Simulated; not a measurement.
**Run report: HgSe, band-structure calculation (part 2 of 2)**

Continued. System: HgSe (P3₂21, 6 atoms in the cell). Method: DFT, HSE06, plane waves, PAW, no spin polarisation; cutoff 420 eV, 6×6×2 k-mesh, fixed occupations. The structure derives from a Materials Project entry. The geometry comes from this level: r2scan-rvv10 (a point of a series of strains). It belongs to a series of runs on one base structure; here: hydrostatic strain +1.9%.

## Output, continued
```
  k-point 1: bands = ["-110.7899", "-110.7899", "-110.7899", "-58.0695", "-58.0691", "-58.0691", "-57.9407", "-57.9407", "-57.9407", "-57.9257", "-57.9257", "-57.9256", "-42.5967", "-42.5960", "-42.5960", "-42.5921", "-42.5921", "-42.5921", "-42.4885", "-42.4885", "-42.4885", "-42.4546", "-42.4546", "-42.4545", "-42.4333", "-42.4333", "-42.4331", "-5.8473", "-5.8473", "-4.8663", "-0.1918", "0.4231", "0.4231", "0.6636", "0.7550", "0.7618", "0.7618", "0.8710", "0.8710", "1.0697", "1.0753", "1.1059", "1.1059", "1.1780", "1.1780", "3.3973", "4.9678", "4.9678", "6.8839", "7.0152", "7.0152", "8.0983", "8.0983", "8.1788", "10.9126", "10.9126", "11.7138", "13.3749", "14.4699"]
  k-point 2: bands = ["-110.7899", "-110.7899", "-110.7899", "-58.0694", "-58.0693", "-58.0689", "-57.9407", "-57.9407", "-57.9407", "-57.9257", "-57.9256", "-57.9256", "-42.5965", "-42.5965", "-42.5958", "-42.5922", "-42.5921", "-42.5921", "-42.4885", "-42.4885", "-42.4885", "-42.4546", "-42.4545", "-42.4545", "-42.4334", "-42.4332", "-42.4332", "-5.9779", "-5.2375", "-5.2059", "0.1735", "0.1919", "0.5464", "0.6051", "0.6767", "0.7557", "0.8843", "0.9165", "0.9189", "1.0468", "1.0623", "1.1022", "1.1426", "1.1830", "1.1971", "3.7552", "3.8625", "5.2778", "6.2923", "6.8119", "7.0816", "7.3887", "7.7848", "8.0596", "10.4818", "12.1397", "12.5152", "12.8386", "13.5312"]
  k-point 13: bands = ["-110.7899", "-110.7899", "-110.7899", "-58.0694", "-58.0689", "-58.0689", "-57.9407", "-57.9406", "-57.9406", "-57.9256", "-57.9256", "-57.9256", "-42.5967", "-42.5960", "-42.5960", "-42.5921", "-42.5921", "-42.5921", "-42.4885", "-42.4885", "-42.4885", "-42.4546", "-42.4545", "-42.4545", "-42.4333", "-42.4333", "-42.4331", "-5.3779", "-5.3779", "-5.0155", "-0.0775", "0.6178", "0.6178", "0.7287", "0.8464", "0.8464", "0.8804", "0.9579", "0.9579", "1.1391", "1.1573", "1.1852", "1.1852", "1.3095", "1.3095", "3.7101", "3.8825", "3.8825", "5.6722", "5.6722", "6.1282", "6.1772", "6.1772", "7.5408", "11.4018", "12.0922", "12.0922", "13.7250", "13.7250"]
```

## File v_z.tsv
```
# z_ang	v_es[eV]	v_tot[eV]
# format = dft-planar-average/11
# xc	hse06
# density_cutoff_ev	1680
# datasets	Hg=:simpson_from_first_knot:soft:fock:shift=0	Se=:simpson_from_first_knot:soft:fock:shift=0
# lattice	3.795261699	-2.191195506	0.001368338
# lattice	3.795261699	2.191195506	0.001368338
# lattice	-0.003603189	0.000000000	9.993911291
# sites	6
# site	80	3.795261698	0.974834799	0.001368338
# site	80	1.051639420	0.609292922	6.662987550
# site	80	6.535280788	0.609292922	3.333660417
# site	34	3.793460104	-0.025805279	4.998323983
# site	34	5.715282384	-1.081582545	1.667712677
# site	34	1.871637824	-1.081582545	8.328935289
0.000000	3.918892e0	-4.385417e0
0.138804	4.060062e0	-4.207859e0
0.277609	4.495035e0	-3.669991e0
0.416413	5.230412e0	-2.785058e0
0.555217	6.224369e0	-1.618591e0
0.694022	7.236412e0	-4.405991e-1
0.832826	7.890595e0	3.398328e-1
0.971630	8.117759e0	6.372269e-1
1.110435	8.139693e0	6.459370e-1
1.249239	8.174803e0	5.776800e-1
1.388043	8.237901e0	5.051888e-1
1.526848	8.283278e0	4.491317e-1
1.665652	8.300806e0	4.311421e-1
1.804456	8.283278e0	4.491317e-1
1.943261	8.237901e0	5.051888e-1
2.082065	8.174803e0	5.776800e-1
2.220869	8.139693e0	6.459370e-1
2.359674	8.117759e0	6.372269e-1
2.498478	7.890595e0	3.398328e-1
2.637282	7.236412e0	-4.405991e-1
2.776087	6.224369e0	-1.618591e0
2.914891	5.230412e0	-2.785058e0
3.053695	4.495035e0	-3.669991e0
3.192500	4.060062e0	-4.207859e0
3.331304	3.918892e0	-4.385417e0
3.470108	4.060062e0	-4.207859e0
3.608913	4.495035e0	-3.669991e0
3.747717	5.230412e0	-2.785058e0
3.886521	6.224369e0	-1.618591e0
4.025326	7.236412e0	-4.405991e-1
4.164130	7.890595e0	3.398328e-1
4.302934	8.117759e0	6.372269e-1
4.441739	8.139693e0	6.459370e-1
4.580543	8.174803e0	5.776800e-1
4.719347	8.237901e0	5.051888e-1
4.858152	8.283278e0	4.491317e-1
4.996956	8.300806e0	4.311421e-1
5.135760	8.283278e0	4.491317e-1
5.274565	8.237901e0	5.051888e-1
5.413369	8.174803e0	5.776800e-1
5.552173	8.139693e0	6.459370e-1
5.690978	8.117759e0	6.372269e-1
5.829782	7.890595e0	3.398328e-1
5.968586	7.236412e0	-4.405991e-1
6.107391	6.224369e0	-1.618591e0
6.246195	5.230412e0	-2.785058e0
6.384999	4.495035e0	-3.669991e0
6.523804	4.060062e0	-4.207859e0
6.662608	3.918892e0	-4.385417e0
6.801412	4.060062e0	-4.207859e0
6.940217	4.495035e0	-3.669991e0
7.079021	5.230412e0	-2.785058e0
7.217825	6.224369e0	-1.618591e0
7.356630	7.236412e0	-4.405991e-1
7.495434	7.890595e0	3.398328e-1
7.634238	8.117759e0	6.372269e-1
7.773043	8.139693e0	6.459370e-1
7.911847	8.174803e0	5.776800e-1
8.050651	8.237901e0	5.051888e-1
8.189456	8.283278e0	4.491317e-1
8.328260	8.300806e0	4.311421e-1
8.467064	8.283278e0	4.491317e-1
8.605869	8.237901e0	5.051888e-1
8.744673	8.174803e0	5.776800e-1
8.883477	8.139693e0	6.459370e-1
9.022282	8.117759e0	6.372269e-1
9.161086	7.890595e0	3.398328e-1
9.299890	7.236412e0	-4.405991e-1
9.438695	6.224369e0	-1.618591e0
9.577499	5.230412e0	-2.785058e0
9.716303	4.495035e0	-3.669991e0
9.855108	4.060062e0	-4.207859e0
```

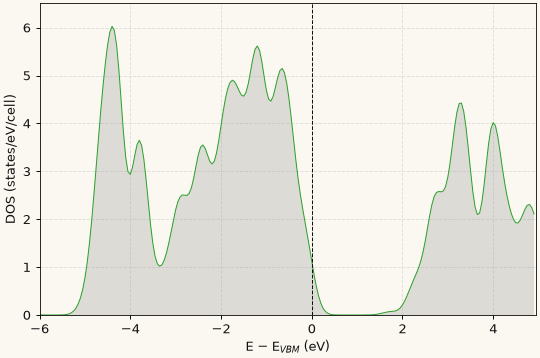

Density of states (the curve is built from the levels of the k mesh with Gaussians 0.4 eV wide, which also blur the band edges), with energies from the valence-band top. There is a gap of 1.73 eV on the k-point mesh. Small ripples come from the finite k-point mesh.

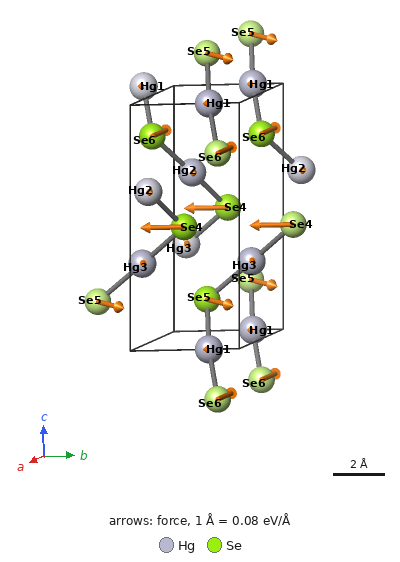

Forces on the atoms as orange arrows (ball-and-stick view of the cell of the calculation, set on other vectors, seen slightly off an axis; neighbours outside the cell are drawn fainter; atoms are numbered from 1 in the order of the input). The largest act on all 3 Se atoms (0.14 eV/Å). The geometry is not a stationary point of this energy.

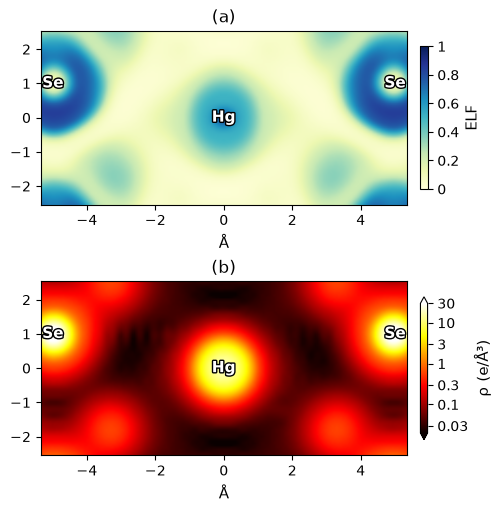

(a) ELF; (b) valence charge density (pseudo) on the (11̄0) plane of the conventional cell. Away from the nuclei the density in this plane falls to 0.02 e/Å³ at its lowest. The strong features right at Hg lie inside the PAW spheres (semicore, d or f shells) and say nothing about bonding. The fields are those of the smooth PAW valence density.

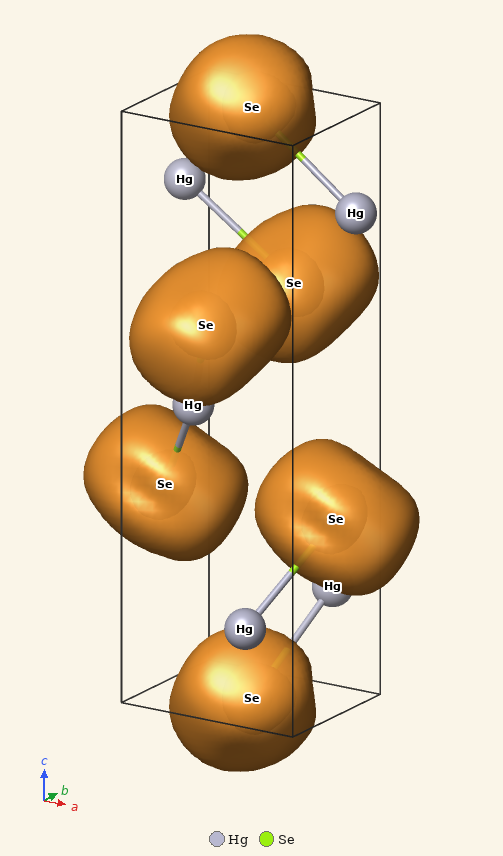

Isosurface of the ELF at 0.65 (orange), seen at an oblique angle. Only the valence region is drawn (cores and ρ < 0.01 e/Å³ removed). Sticks mark near contacts. The outline is the cell set on symmetry axes. Along the contacts the grid gives the following. Hg–Se (2.51 Å): the ELF is about 0.45 at the midpoint.

This output came from the following input.

## The input
```yaml
crystal:
  lattice:
    - [3.7952616985, -2.1911955057, 0.0013683378]
    - [3.7952616985, 2.1911955057, 0.0013683378]
    - [-0.0036031893, 0.0, 9.9939112913]
  atoms:
    - { symbol: Hg, position: [0.2775564079, 0.7224435921, 0.0] }
    - { symbol: Hg, position: [-0.0001692484, 0.2778949046, 0.6666666667] }
    - { symbol: Hg, position: [0.7221050954, 1.0001692483, 0.3333333333] }
    - { symbol: Se, position: [0.5058884018, 0.4941115982, 0.5] }
    - { symbol: Se, position: [0.9998307516, 0.5062268985, 0.1666666667] }
    - { symbol: Se, position: [0.4937731015, 0.0001692484, 0.8333333333] }
kpoints:
  mp_grid: { grid: [6, 6, 2] }
  band_path:
    path:
      - [0.0, 0.0, 0.0]
      - [0.4999996138, 0.4999990988, -6.2675e-06]
      - [0.3333330758, 0.6666661517, -6.2675e-06]
      - [0.0, 0.0, 0.5]
      - [0.4999996138, 0.4999990988, 0.4999937325]
      - [0.3333330758, 0.6666661517, 0.4999937325]
      - [-0.052083, -0.052083, 0.385417]
    npoints: 1
hamiltonian:
  xc: hse06
scf:
  occupations: { method: fixed }
  n_extra_bands: 5
output:
  forces: true
  stress: true
  eigenvalues: true
  write_density: true
  write_potential: true
  elf: true
  volumetric_format: npy
```

Run as:
```bash
dft run input.yaml --threads 4 --pin off --max-ram 4608MiB --backend cpu --events-out ev --progress --plain --runs-dir out
```

## Summary

| quantity | value |
| --- | --- |
| outcome | converged |
| space group (tolerance 0.01 Å) | P3₂21 (154) |
| electrons treated | 108 |
| free energy | −57863.2112 eV |
| Fermi energy | 8.179 eV |
| gap on the k-point mesh | 1.73 eV |
| pressure | 0.05 GPa |
| largest force (length of the vector) | 0.142 eV/Å |
| hardware | 4 threads of Arm Neoverse V2, 24 GiB of memory available, shared host |
| wall time | 3.6 min (CPU time 14 min) |
| peak memory | 3.4 GiB |

## Remarks

The program warns: the exchange loop's threshold is looser than advised for the stress; the SCF threshold is looser than advised for the printed stress. Spin–orbit coupling is left out, which matters for Hg.
